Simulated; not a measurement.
TbO₂

```
Tb O
1.0
     5.25457    0.00000    0.00000
     0.00000    5.25457    0.00000
     0.00000    0.00000    5.25457
Tb O
4 8
Direct
  0.00000 0.00000 0.00000
  0.50000 0.50000 0.00000
  0.50000 0.00000 0.50000
  0.00000 0.50000 0.50000
  0.75000 0.25000 0.25000
  0.25000 0.75000 0.25000
  0.25000 0.25000 0.75000
  0.75000 0.75000 0.75000
  0.25000 0.25000 0.25000
  0.75000 0.75000 0.25000
  0.75000 0.25000 0.75000
  0.25000 0.75000 0.75000
```

Space group Fm-3m; the SCF solution may not be the lowest one; no Hubbard U on the f states and no spin–orbit coupling; spin-polarised.

All numbers below come from Kohn-Sham DFT of a periodic cell, r2SCAN, built-in PAW.

Predict the valence pseudo-density, electron localisation function and spin density between the atoms.

Answer. Tb–O (2.28 Å): the density is about 0.51 e/Å³ at the midpoint; the ELF peaks at about 0.85 in the valence shell of O, 0.6 Å from its nucleus, and drops to about 0.15 between the two atoms (no localised pair shows between them).
The largest spin moments sit on Tb: +6.4 μB (×4) in one cell of 12 atoms, with smaller moments on O (up to +0.27 μB): parallel main moments, as the calculation's own cell holds one site of this kind. The cell of the calculation (3 atoms) carries 7.0 μB of net spin moment.

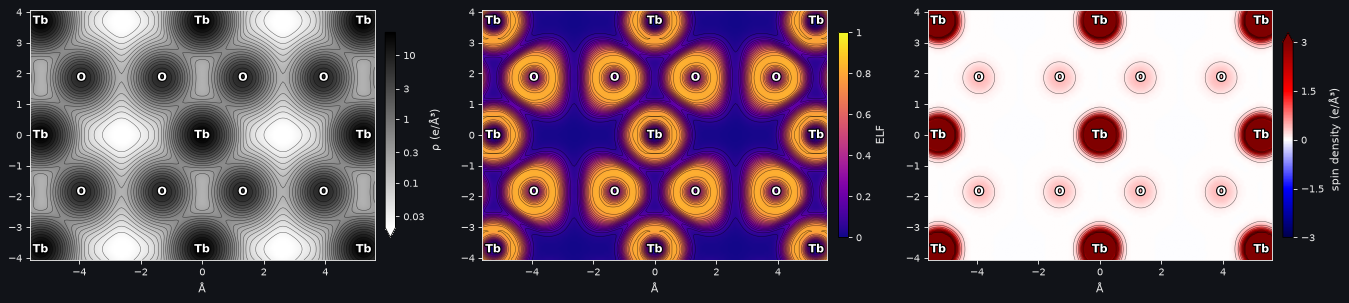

Computed valence pseudo-density, electron localisation function and spin density on the (110) plane of the conventional cell, in this order. 

Cost: the r2SCAN single point behind this (3 atoms in its input) took 8.8 s (wall time) on 2 threads of Arm Neoverse V2, with a peak memory of 0.49 GiB. Launch command: `dft run input.yaml --threads 2 --pin off --max-ram 5632MiB --backend cpu --events-out ev --progress --plain --runs-dir out`. The host was shared, and the program was a development build.
